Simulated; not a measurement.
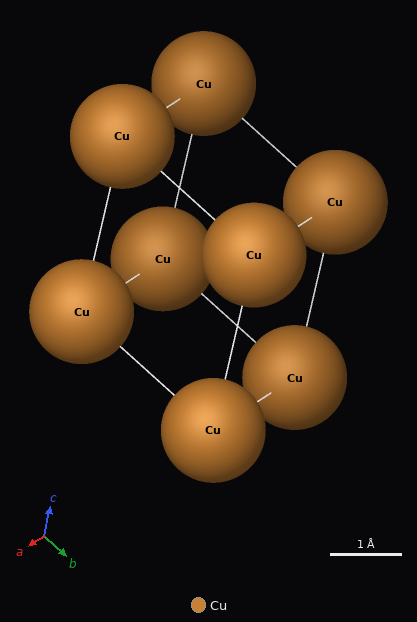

Figure 1. The input geometry (spheres-only view of the reduced cell, seen slightly off an axis).

Field-gradient calculation of Cu

Cu (1 atom in the cell), computed with DFT, PBEsol, PAW with the program's default frozen-core files, scalar-relativistic, no spin polarisation.

The structure derives from an entry of the Crystallography Open Database. It belongs to a series of runs on one base structure; here: zz strain of +2 %, PAW files.

What the program printed:
```
Engine: dft, aarch64-unknown-linux-gnu
Pseudopotentials: kind: paw
Pseudopotential: Cu, paw, valence charge 19, recommended cutoff 420 eV (normal), Cu.paw
Functional definition: PBEsol
  exchange = pbesol_x
  correlation = pbesol_c
Crystal: 1 atoms, lattice volume = 12.047 Å³
Basis set: ecut = 420 eV, 259 PW (Γ), exchange–correlation on 36×36×36 points (8 copies of the dense FFT grid, shifted against one another)
Bands: 14, of which v1, the nominal top of the filled ones, is band 10 counted from 1 (9 counted from 0)
Symmetry: 16 space group operations
Space group: I4/mmm (ITA 139), of the structure as read, at distance tolerance 2.3e-5 Å
k-points: 405 of 4913
Non-local potential: Cu, projectors of the file, l = 0: 3, l = 1: 2, l = 2: 3, l = 3: 1
PAW form: soft (Blöchl's): semilocal exchange-correlation on the pseudo side does not see the compensation charge
PAW frozen core: Cu, regenerated for the run's functional, and the local potential with it (the file was generated under x = pbe(κ = 0.804, μ = 0.2195149727645171), c = pbe(β = 0.06672455060314922))
PAW one-centre angular grid: Cu, 590 points (default); XC on 64 Gauss nodes
Initial density: superposition of atomic densities (neutral atoms: chi_scale 0, normalization atom), corrected by the library's trained network
Initial wavefunctions: pseudopotential atomic-orbital guess
Functional: x = pbesol(κ = 0.804, μ = 0.12345679012345678), c = pbesol(β = 0.046)
SCF iter   1: F=—  HF=-6588.756565 eV  |F-HF|=—  |Δ(HF+E_count)|=         —  Δρ=2.19e-2  dr2=3.06e-2  ethr=1.77e-3  ⟨swp⟩=5.3  Hψ=28883  notcnv=0
preconditioner: auto → none  [insulator: Δε(μ)=0.105 eV  Ē_g=16.671 eV  σ=0.030 eV  W_gap=0.60  n_scr=0 (ndim 8)  ℏωp=35.5 eV  f_vac=0.000  D(μ)=0.23/eV (n_scr^D=0)  ε∞_Penn≈5.5]
SCF iter   2: F=—  HF=-6588.749566 eV  |F-HF|=—  |Δ(HF+E_count)|=   7.00e-3  Δρ=8.70e-4  dr2=2.62e-5  ethr=1.61e-4  ⟨swp⟩=2.8  Hψ=12133  notcnv=0  defer=146
SCF iter   3: F=—  HF=-6588.749568 eV  |F-HF|=—  |Δ(HF+E_count)|=   1.77e-6  Δρ=9.74e-4  dr2=5.27e-5  ethr=1.38e-7  ⟨swp⟩=2.0  Hψ=9456  notcnv=0  defer=146
SCF iter   4: F=—  HF=-6588.749592 eV  |F-HF|=—  |Δ(HF+E_count)|=   2.42e-5  Δρ=1.19e-4  dr2=7.05e-7  ethr=1.38e-7  ⟨swp⟩=1.0  Hψ=5535  notcnv=0  defer=146
iter 5 did not close the SCF: its close was put off for the readings that it lacked (scf_convergence_deferred on its scf_iter line)
SCF iter   5: F=-6588.749592 eV  HF=-6588.749592 eV  |F-HF|=1.49e-9  |Δ(HF+E_count)|=   4.63e-8  Δρ=6.93e-6  dr2=2.21e-9  ethr=3.71e-9  ⟨swp⟩=1.0  Hψ=5556  notcnv=0  defer=146
SCF iter   6: F=-6588.749592 eV  HF=-6588.749592 eV  |F-HF|=9.09e-13  |Δ(HF+E_count)|=   2.41e-9  Δρ=1.73e-7  dr2=7.71e-13  ethr=1.16e-11  ⟨swp⟩=5.7  Hψ=30282  notcnv=0
SCF 1 converged in 6 iterations: F = -6588.749592 eV  dr2 = 7.71e-13
  greatest PAW one-centre occupation: 1.000 electrons in one spin orbital (limit 2), on the Cu atom at site 0 (counted from 0), in its partial waves of l = 0
SCF converged after 6 iterations
Free energy (F): -6588.749592 eV
Harris-Foulkes:  -6588.749592 eV  (|F-HF|=9.09e-13)
Internal energy: -6588.748665 eV  (E = F + TS)
E sigma→0 (E₀):  -6588.749128 eV
Entropy (-TS):   -0.000928 eV (-0.928 meV/atom)
Fermi energy:    16.213399 eV
--- Per-component energies (eV) ---
  E_band       = -368.397955
  E_kinetic    = 299.757358
  E_local      = -4085.700231  (includes V_loc(G=0)·N_el)
  E_nonlocal   = 391.677557
  E_hartree    = 1795.363783
  E_xc         = -88.796830
  E_vxc        = -115.083287  (∫ρ·V_xc dr)
  E_paw        = -1626.513092  (= ΣΔE_a)
  E_vpaw       = -449.777239  (= ΣTr[D̂ρ^β])
  E_aug_tail   = 0.000268  (compensation charges beyond the density's cutoff)
  E_ewald      = -3274.743680
  E_core_change = 0.206202  (= ΣΔE_core)
  E_smearing   = -0.000928  (= −TS)
  E_closure    = -0.000000  (closes the sum)
  Σ components = -6588.749592   (vs F -6588.749592, Δ=0.00e0)
--- Forces (eV/Å), atoms counted from 1 ---
  atom   1  Cu    -0.00000000     0.00000000     0.00000000
  max |Σ_I F_I| component: 9.86e-32 eV/Å
--- Stress (GPa, compression-positive) ---
       -8.774615       0.000000       0.000000
        0.000000      -8.774615      -0.000000
        0.000000       0.000000     -10.094553
  P = ⅓ Tr σ = -9.2146 GPa (-92.146 kbar)
--- PAW observables at the nuclei: V_zz in 10²¹ V/m², potentials from the cell's mean, atoms counted from 1 ---
  atom   1  Cu V_zz =    +0.095606   η = 0.0000   by run symmetry: allowed
            electrostatic potential = -3760.998147 V   contact ρ = 147255.515352 e/Å³
--- Band table (eV; the first three rows and the last of 405) ---
  k-point 0: bands = ["-96.0567", "-53.5252", "-53.5228", "-53.5228", "6.8664", "13.1450", "13.2404", "13.2404", "13.9753", "14.0731", "38.5944", "40.8976", "40.9453", "40.9453"]
  k-point 1: bands = ["-96.0563", "-53.5275", "-53.5245", "-53.5233", "6.9910", "13.1472", "13.2355", "13.2639", "13.9674", "14.0625", "37.7736", "39.6016", "40.5006", "40.5589"]
  k-point 2: bands = ["-96.0550", "-53.5368", "-53.5265", "-53.5246", "7.3599", "13.1024", "13.2687", "13.3244", "13.9548", "14.0400", "35.0513", "39.1550", "39.7723", "39.8772"]
  k-point 404: bands = ["-96.0407", "-53.6184", "-53.5605", "-53.5584", "11.4039", "11.8659", "14.5442", "14.5639", "14.7055", "17.5518", "22.7955", "28.3344", "29.4171", "34.2615"]
```

File rho_z.tsv:
```
# z_ang	rho[e/angstrom^3]
# format = dft-planar-average/11
# lattice	0.000000000	1.807500000	1.843650000
# lattice	1.807500000	0.000000000	1.843650000
# lattice	1.807500000	1.807500000	0.000000000
# sites	1
# site	29	0.000000000	0.000000000	0.000000000
0.000000	4.642729e0
0.142011	4.154884e0
0.284021	3.028658e0
0.426032	1.890832e0
0.568042	1.093019e0
0.710053	6.388036e-1
0.852064	4.058012e-1
0.994074	2.943346e-1
1.136085	2.485863e-1
1.278096	2.371475e-1
1.420106	2.485863e-1
1.562117	2.943346e-1
1.704127	4.058012e-1
1.846138	6.388036e-1
1.988149	1.093019e0
2.130159	1.890832e0
2.272170	3.028658e0
2.414180	4.154884e0
```

File v_z.tsv:
```
# z_ang	v_es[eV]	v_tot[eV]
# format = dft-planar-average/11
# xc	pbesol
# density_cutoff_ev	1680
# datasets	Cu=:simpson_from_first_knot:soft:shift=-1116002
# lattice	0.000000000	1.807500000	1.843650000
# lattice	1.807500000	0.000000000	1.843650000
# lattice	1.807500000	1.807500000	0.000000000
# sites	1
# site	29	0.000000000	0.000000000	0.000000000
0.000000	-9.500701e-1	-1.531066e1
0.142011	-5.070291e-1	-1.471587e1
0.284021	8.217678e-1	-1.296069e1
0.426032	3.017441e0	-1.014382e1
0.568042	5.952521e0	-6.491938e0
0.710053	9.277442e0	-2.440541e0
0.852064	1.242232e1	1.364585e0
0.994074	1.482163e1	4.282775e0
1.136085	1.617275e1	5.955725e0
1.278096	1.656217e1	6.452101e0
1.420106	1.617275e1	5.955725e0
1.562117	1.482163e1	4.282775e0
1.704127	1.242232e1	1.364585e0
1.846138	9.277442e0	-2.440541e0
1.988149	5.952521e0	-6.491938e0
2.130159	3.017441e0	-1.014382e1
2.272170	8.217678e-1	-1.296069e1
2.414180	-5.070291e-1	-1.471587e1
```

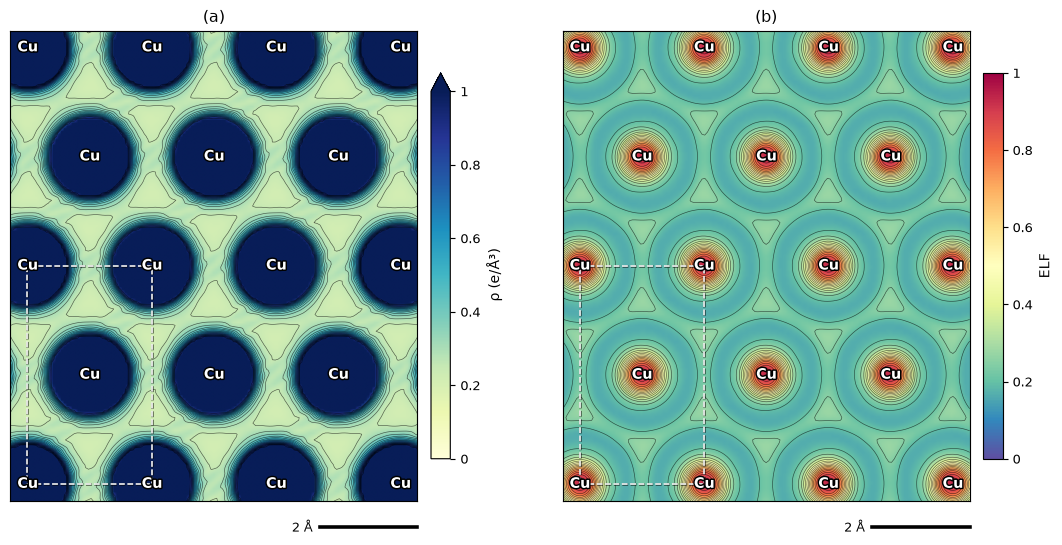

Figure 2. (a) valence pseudo-density; (b) ELF on the (101̄) plane of the conventional cell. Atoms in the plane: Cu. Cu–Cu (2.56 Å): ρ at the midpoint is about 0.26 e/Å³; the ELF is about 0.20 at the midpoint; no shared electron pair. Away from the nuclei the density in this plane falls to 0.21 e/Å³ at its lowest. The strong features right at Cu lie inside the PAW spheres (semicore, d or f shells) and say nothing about bonding. The fields are those of the smooth PAW valence density.

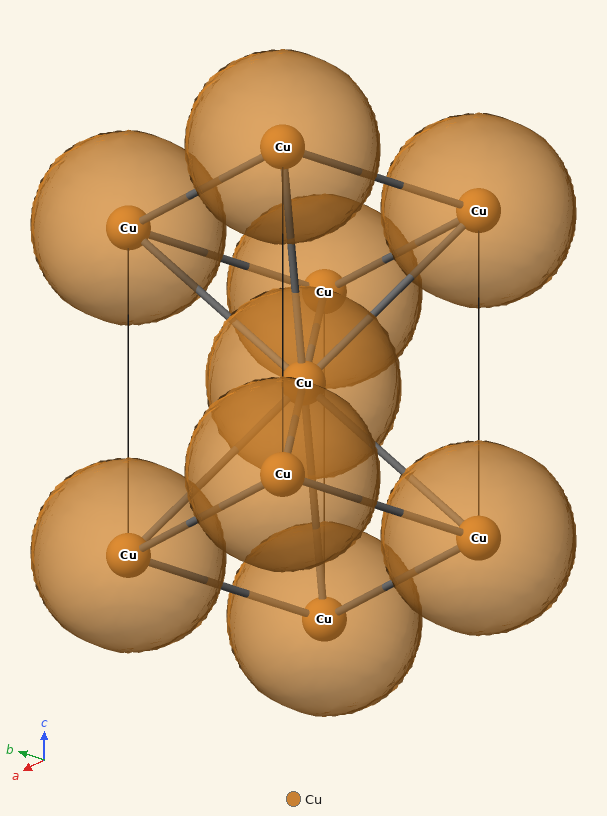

Figure 3. Isosurface of the valence electron density at 0.4 e/Å³ (orange), seen at an oblique angle. Sticks mark near contacts. The outline is the cell set on symmetry axes. At this value the density breaks into separate islands; it holds about 90 % of the electrons treated as valence (semicore included). It is pinched off along the Cu–Cu (2.56 Å) contacts. On the grid the lowest density along these lines, outside the cores, is 0.27 e/Å³ (Cu–Cu, 2.56 Å).

The run was set up as follows.

Input file:
```yaml
crystal:
  lattice:
    - [0.0, 1.8075, 1.84365]
    - [1.8075, 0.0, 1.84365]
    - [1.8075, 1.8075, 0.0]
  atoms:
    - { symbol: Cu, position: [0.0, 0.0, 0.0] }
kpoints:
  mp_grid: { grid: [17, 17, 17] }
scf:
  occupations: { method: fermi_dirac, width: 0.03 }
hamiltonian:
  xc: pbesol
  pseudopotentials: { kind: paw }
output:
  forces: true
  stress: true
  eigenvalues: true
  efg: { contact_densities: true }
  write_density: true
  write_potential: true
  elf: true
  volumetric_format: npy
```

Run as:
```bash
dft run input.yaml --threads 1 --pin off --max-ram 3072MiB --backend cpu --events-out ev --progress --plain --runs-dir out
```

Summary:

- outcome: converged
- space group (tolerance 0.01 Å): I4/mmm (139)
- electrons treated: 19
- free energy: −6588.7496 eV
- Fermi energy: 16.213 eV
- pressure: −9.21 GPa
- field gradient V_zz (10²¹ V/m²): Cu 0.0956
- largest force (length of the vector): under 0.001 eV/Å
- hardware: 1 thread of Arm Neoverse V2, 24 GiB of memory available, shared host
- wall time: 5.3 s
- peak memory: 0.38 GiB

Notes:

The cell is under a tension of 9.2 GPa at this level, so it is not at its volume of zero pressure.
